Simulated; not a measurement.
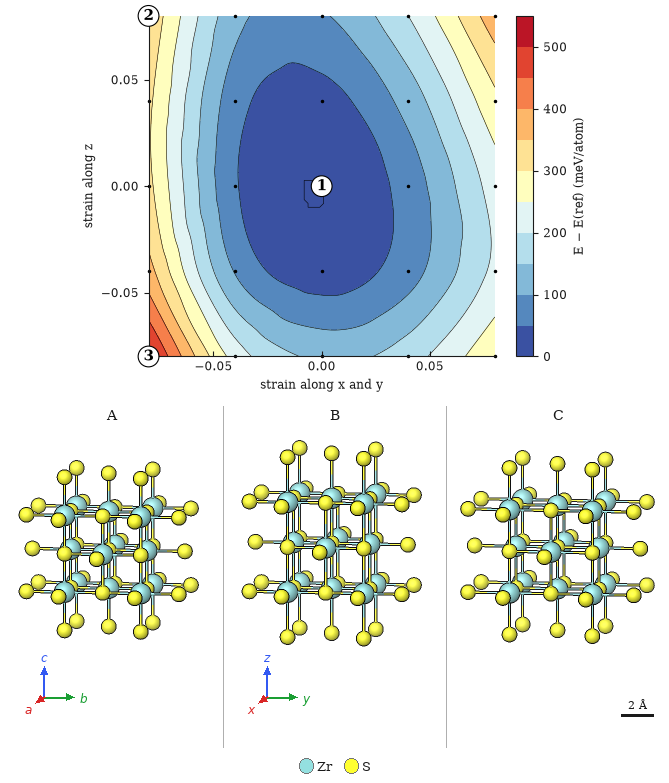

Solid ZrS (Fm-3m): the cell is strained equally along x and y and separately along z, with the atoms kept at their fractional coordinates. x, y and z are the Cartesian axes of the input. The map is interpolated between the computed points (dots). The frames are shuffled; each belongs to one numbered point. The picture is a ball-and-stick view of the conventional cell (4 times the calculation's cell), seen along the a axis, with a slight tilt. Lengths and directions refer to the drawn axes.

All numbers below come from an electronic-structure code, DFT r2SCAN, scalar-relativistic, plane waves, PAW. Settings: plane-wave cutoff 500 eV; k-point mesh 16 × 16 × 16; occupations gaussian; smearing width 0.15 eV; no spin polarisation. Energies (free energies at the smearing named) are counted from the cell as listed in its source, which wasn't relaxed.

> Which frame belongs to which numbered point?

Point 1 is frame C, at (0.000, 0.000) and 0 meV/atom; 2 is frame B, at (−0.080, 0.080) and 340 meV/atom; 3 is frame A, at (−0.080, −0.080) and 519 meV/atom. In pairs of (strain along x and y; strain along z): the lowest computed point lies at (0.000, 0.000) (0 meV/atom), the highest at (−0.080, −0.080) (519 meV/atom). The valley is tilted: raising the in-plane strain is made harder by raising the strain along z. Over the ranges scanned the energy rises more along the first axis, the in-plane strain. The pressure runs from −19.7 GPa at (0.080, 0.080) to 55.0 GPa at (−0.080, −0.080).

Run times: 25 of the runs behind this (r2SCAN single point; inputs of 2 atoms) took 5 to 46 s of wall time each (median 13 s), on one thread of AMD EPYC (Zen 3) or Intel Xeon 6975P-C (Granite Rapids). Launch command: `dft run input.yaml --threads 1 --pin off --max-ram 2560MiB --backend cpu --events-out ev --progress --plain --runs-dir out`. The hosts were shared with other jobs. The program was a development build.
